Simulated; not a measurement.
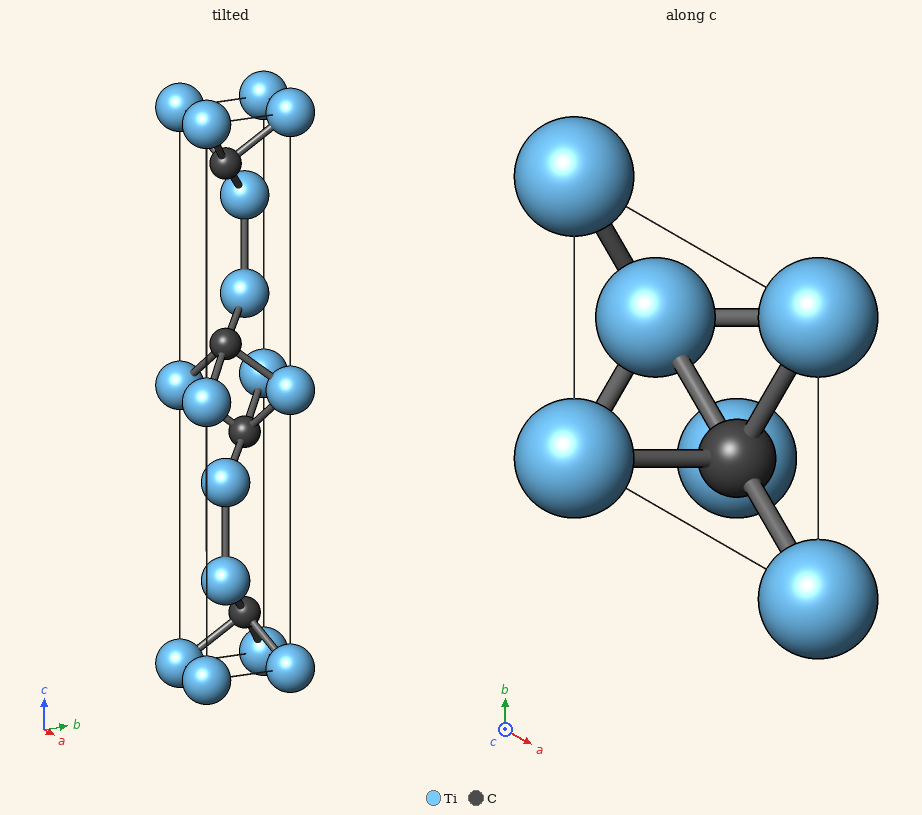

Ball-and-stick drawing of the structure, looking slightly off an axis and along the c axis. The wireframe shows the conventional unit cell.

Sticks mark C–Ti up to 2.55 Å, Ti–Ti up to 2.81 Å (cut-off distances).

### Count the atoms and give the formula.

Ti3C2. The cell holds 6 Ti, 4 C, counting shared atoms by their share.

### What are the crystal system and the lattice centring?

Primitive hexagonal.

### Name the space group.

P6_3/mmc (No. 194), with Ti on 4f, Ti on 2a and C on 4f.

### How do the bonded atoms link up through the crystal?

The bonds build a three-dimensional framework.

Provenance: a structure listed in the Materials Project. It was relaxed with the program, DFT r2SCAN, scalar-relativistic, plane waves, PAW under a constraint or pressure on the cell, so some stress remains.

At this level of theory the cell isn't at rest (compressed, at 20 GPa), so its distances can differ from those at equilibrium, the more so the softer the solid.

The run behind this (10 atoms in its input) took 4.6 min of wall time on 2 threads of AMD EPYC (Zen 3), with a peak memory of 0.95 GiB. The host was shared, so the time is rough. The program was a development build.
